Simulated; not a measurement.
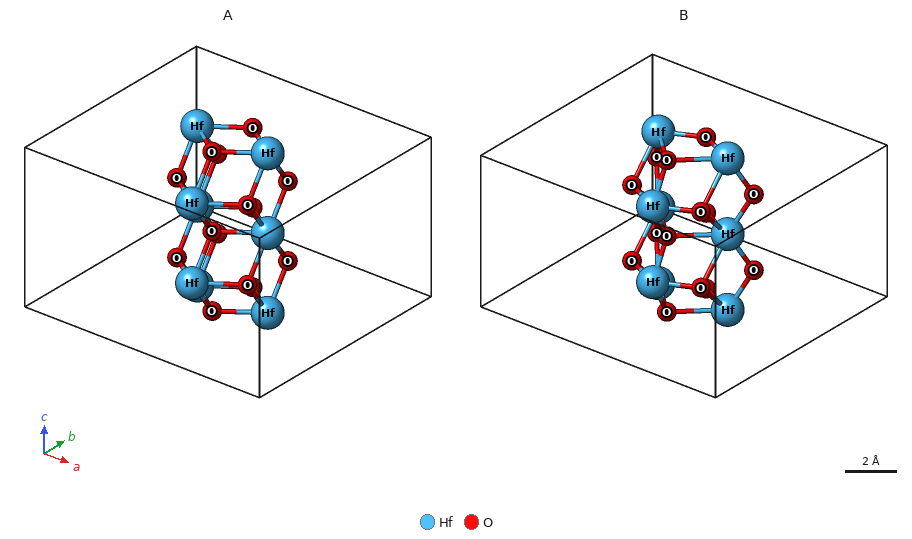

Two geometries of a wire of composition HfO2, drawn at one scale. One is the start of a relaxation, the other its converged end. The picture is a ball-and-stick view of the 2 repeat of the cell, with the vacuum cut short, seen from a free direction.

The calculation used DFT PBE, scalar-relativistic, plane waves, PAW. Set-up: plane-wave cutoff 420 eV; k-point mesh 1 × 1 × 9; occupations gaussian; smearing width 0.05 eV; no spin polarisation; cell relaxed at fixed a, b, alpha, beta, gamma; force threshold 0.02 eV/Å; at most 45 steps.

Question: Which one is relaxed?

Answer: Structure B is the relaxed one. Case: wire along [1 1 0], 9 atoms a period. The largest moves relative to the layer's centre, 0.72 Å, are those of O atoms. By element the largest moves are O 0.72 Å, Hf 0.31 Å. Along the periodic axis the drawn cell goes c 7.209 → 6.849 Å (−5.0 %). Near-neighbour distances that change, for instance: Hf–O 2.207 → 1.921 Å, Hf–O 2.207 → 1.963 Å, Hf–O 2.207 → 2.419 Å, Hf–O 2.207 → 2.012 Å. Bond angles that change, for instance: O–Hf–O 70.5° → 99.1°, O–Hf–O 180.0° → 151.5°, Hf–O–Hf 109.5° → 129.5°. After 11 accepted moves (13 points after the start) the energy has fallen by 6.281 eV per cell of the calculation. The largest force component goes from 6.5 to 0.014 eV/Å. At 2 points the geometry stayed and the basis and grid were re-selected for the new cell (energy shift of 15.0 meV per cell of the calculation at most each time).

Run time: the PBE cell relaxation behind this (9 atoms in its input) took 62 s on 4 threads of Intel Xeon 6975P-C (Granite Rapids), with a peak memory of 1.2 GiB. Command: `dft run input.yaml --threads 4 --pin off --max-ram 11264MiB --backend cpu --events-out ev --progress --plain --runs-dir out`. The host was shared with other jobs. The program was a development build.
